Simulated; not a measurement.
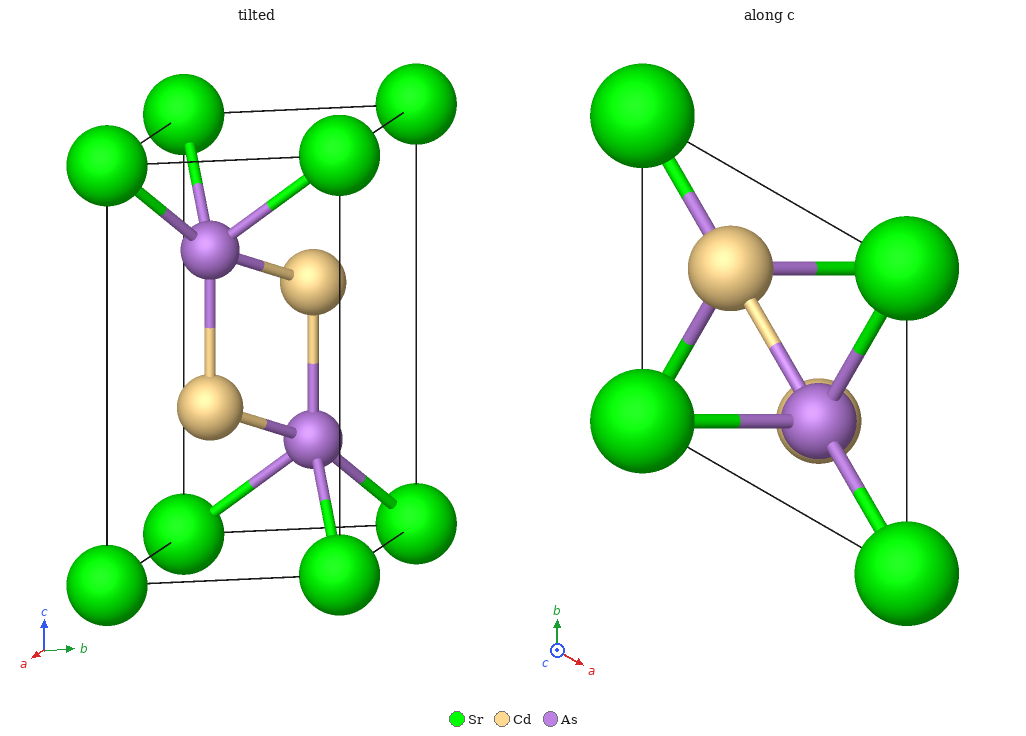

Shown here is a ball-and-stick view of the crystal, taken slightly off an axis and along the c axis. The parallelepiped is the conventional unit cell.

SrCd2As2, CaAl₂Si₂ type, space group P-3m1 (No. 164), a = 4.245 Å, b = 4.245 Å, c = 7.719 Å, α = 90.00°, β = 90.00°, γ = 120.00°. The structure comes from a structure listed in the Materials Project. The cell was then strained or its atoms displaced on purpose. It went into a calculation with the program.

This one geometry was computed with an electronic-structure code (DFT, plane waves, PAW) at three levels of theory: PBE, HSE06 and r2SCAN. It was relaxed with r2SCAN and then strained.

> How does the band gap change with the level of theory?

PBE: a gap of 0.06 eV, direct; r2SCAN: a gap of 0.51 eV, direct; HSE06: a gap of 0.74 eV, direct.

> Collect the results in a table.

| level | cutoff (eV) | k-mesh of the run's cell | gap (eV) | pressure (GPa) |
| --- | --- | --- | --- | --- |
| PBE | 420 | 6×6×4 | 0.06 | 6.3 |
| HSE06 | 420 | 6×6×2 | 0.74 | 5.3 |
| r2SCAN | 500 | 6×6×4 | 0.51 | 5.1 |

Gaps are taken on the k-mesh, the band path or extra points of each run.

Wall-clock times with 5 atoms in the input: PBE single point, 2.6 s; r2SCAN single point, 6.9 s; HSE06 single point, 76 s. They ran on 4 threads of Arm Neoverse V1. This isn't a like-for-like benchmark. The hosts were shared with other jobs. The program was a development build.
